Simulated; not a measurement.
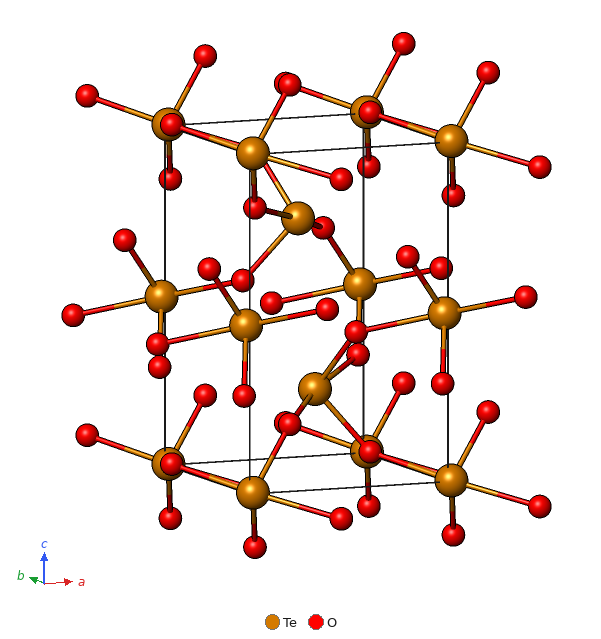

The crystal in a ball-and-stick representation, seen slightly off an axis. The frame is the conventional unit cell; atoms at its boundary are shown with their periodic copies. The bonded neighbours beyond the faces are included.

TeO₂, space group P4_32_12 (No. 96), a = 4.845 Å, b = 4.845 Å, c = 7.704 Å, α = 90.00°, β = 90.00°, γ = 90.00°. Provenance: a structure listed in the Materials Project. Earlier steps of the study, as a rule a relaxation of our own, may have changed the cell and positions, so they can lie some per cent off the listed ones. It was the input of a calculation with the program.

This one geometry was computed with an electronic-structure code (DFT, plane waves, PAW) at five levels of theory: PBE0, PBE with spin-orbit coupling, r2SCAN, HSE06 and PBE. It was relaxed beforehand with r2SCAN.

### Which level gives the highest pressure at this volume, and what does that say about its equilibrium volume?

Highest: PBE with spin-orbit coupling (5.6 GPa) and PBE (5.5 GPa), which points to the largest equilibrium volume. Lowest, with the smallest volume: PBE0 (-1.6 GPa) and HSE06 (-1.5 GPa). Levels within 0.5 GPa of each other can't be told apart.

### How does the band gap change with the level of theory?

PBE with spin-orbit coupling: a gap of 2.96 eV, indirect; PBE: a gap of 3.04 eV, indirect; r2SCAN: a gap of 3.43 eV, indirect; HSE06: a gap of 4.16 eV, indirect; PBE0: a gap of 4.88 eV, indirect.

### Collect the results in a table.

| level | cutoff (eV) | k-mesh of the run's cell | gap (eV) | pressure (GPa) |
| --- | --- | --- | --- | --- |
| PBE0 | 420 | 4×4×2 | 4.88 | -1.6 |
| PBE with spin-orbit coupling | 420 | 6×6×4 | 2.96 | 5.6 |
| r2SCAN | 500 | 6×6×4 | 3.43 | 0.0 |
| HSE06 | 420 | 4×4×2 | 4.16 | -1.5 |
| PBE | 420 | 6×6×4 | 3.04 | 5.5 |

Gaps are taken on the k-mesh, the band path or extra points of each run.

Cost: 5 timed runs behind this (inputs of 12 atoms) took 10 to 62 s of wall time each (median 13 s), on one NVIDIA H100 GPU, with 2 threads of AMD EPYC 7R13 (Zen 3). For example: r2SCAN single point, 10 s; PBE band structure, 12 s; PBE0 single point, 50 s; HSE06 single point, 62 s. Each time covers all that its run computed. The hosts were shared, and the program was a development build.
